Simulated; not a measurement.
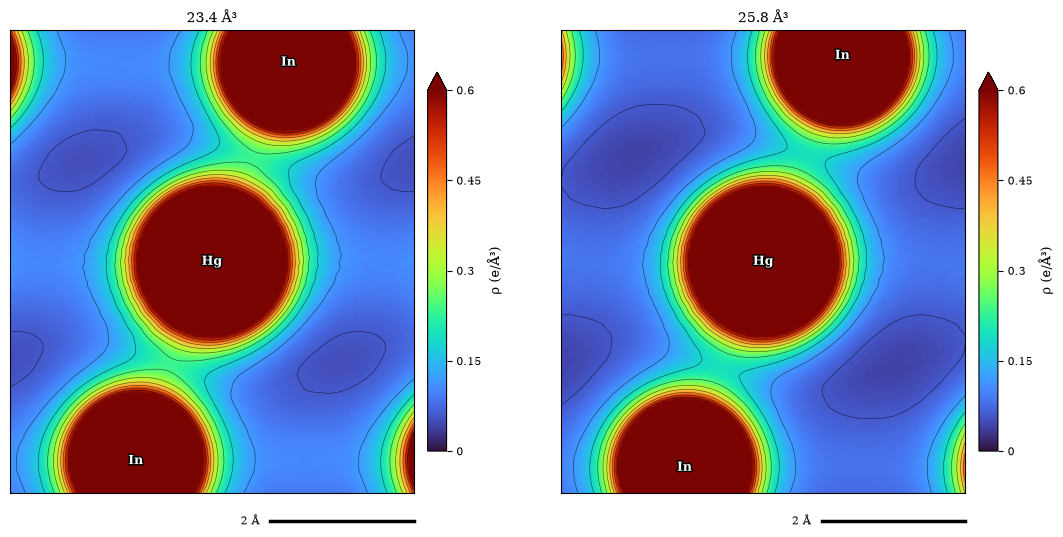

InHg. The valence electron density of cells scaled evenly to different volumes (given per atom above each panel), on the (011̄) plane of each (indices in the axes of the cell below), at one length scale and on one colour scale.

Theory: Kohn-Sham DFT of a periodic cell, PBE, built-in PAW.

Core electrons are frozen (PAW), and the valence fields are smoothed inside the atomic spheres.

The largest cell:

```
CELL_PARAMETERS angstrom
1.83122 1.05726 4.44279
-1.83122 1.05726 4.44279
0.00000 -2.11452 4.44279
ATOMIC_POSITIONS crystal
Hg 0.00000 0.00000 0.00000
In 0.50000 0.50000 0.50000
```

| volume (Å³/atom) | In–Hg contact in the plane (Å) | ρ at its midpoint (e/Å³) | pressure (GPa) | 
| --- | --- | --- | --- |
| 23.37 | 2.967 | 0.236 | 6.8 | 
| 23.86 | 2.988 | ? | ? | 
| 25.80 | 3.067 | 0.199 | 1.8 | 

Question: Estimate the missing row, and compare with the calculation.

Answer: Over the known rows ln ρ falls by 1.71 per Å of In–Hg distance (the line through the two), which gives 0.228 e/Å³ at 2.988 Å; the calculation gives 0.229 e/Å³. For the pressure, a straight line in volume between the neighbouring rows gives 5.8 GPa; the calculation gives 5.5.

Timing: 3 timed runs behind this (PBE single point; inputs of 2 atoms) took 2.8 to 3.3 s of wall time each, on 2 threads of Arm Neoverse V1. Launch command: `dft run input.yaml --threads 2 --pin off --max-ram 5120MiB --backend cpu --events-out ev --progress --plain --runs-dir out`. The hosts were shared, so the times are rough. The program was a development build.
